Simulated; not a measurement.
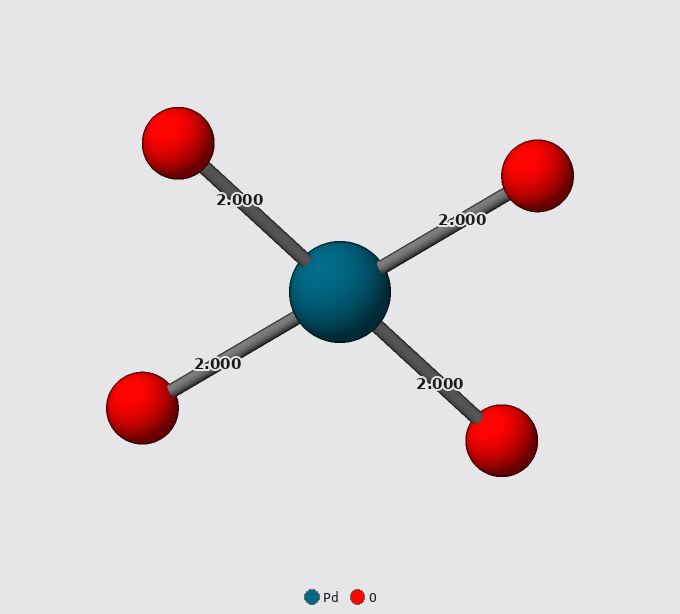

The surroundings of site Pd1 (at 0.000, 0.000, 0.000) in Li2PdO2 (Immm), with bond lengths in Å.

The cell is taken from a calculation's input that goes back to an entry of the Crystallography Open Database (an earlier step may have relaxed or displaced it).

```xyz
10
Lattice="2.9750 0.0000 0.0000 0.0000 3.7400 0.0000 0.0000 0.0000 9.3540" Properties=species:S:1:pos:R:3 pbc="T T T"
Li    1.4875    1.8700    7.1558
Li    0.0000    0.0000    6.8752
Pd    0.0000    0.0000    0.0000
O     0.0000    1.8700    6.0146
O     1.4875    0.0000    8.0164
Li    0.0000    0.0000    2.4788
Li    1.4875    1.8700    2.1982
Pd    1.4875    1.8700    4.6770
O     1.4875    0.0000    1.3376
O     0.0000    1.8700    3.3394
```

Bond valence s = exp((R0 − d)/b), R0 fitted to published crystal structures with b = 0.37 Å; R0 in Å: Pd2+–O 1.747.

Q: Calculate the bond-valence sum of Pd1 from the bonds drawn.

A: 4 × 0.505 = 2.02 v.u., against a formal valence of 2: a close match.

Further R0 (Å): Li+–O 1.449.

Q: And over the whole structure?

A:
```csv
site,"x, y, z",formal valence,bond-valence sum,difference
Li1,"0.500, 0.500, 0.765",+1,1.04,0.04
Pd1,"0.000, 0.000, 0.000",+2,2.04,0.04
O1,"0.000, 0.500, 0.643",−2,2.06,0.06
```

These sums include all anions within 5 Å. The global instability index (root mean square of the differences over all atoms) is 0.05 v.u.: little strain. The cell was not relaxed for this table, and a volume that is off by a few per cent shifts all sums together.

Cost: the LDA single point behind this (5 atoms in its input) took 9.5 s on one thread (processor not recorded). The program was a development build.
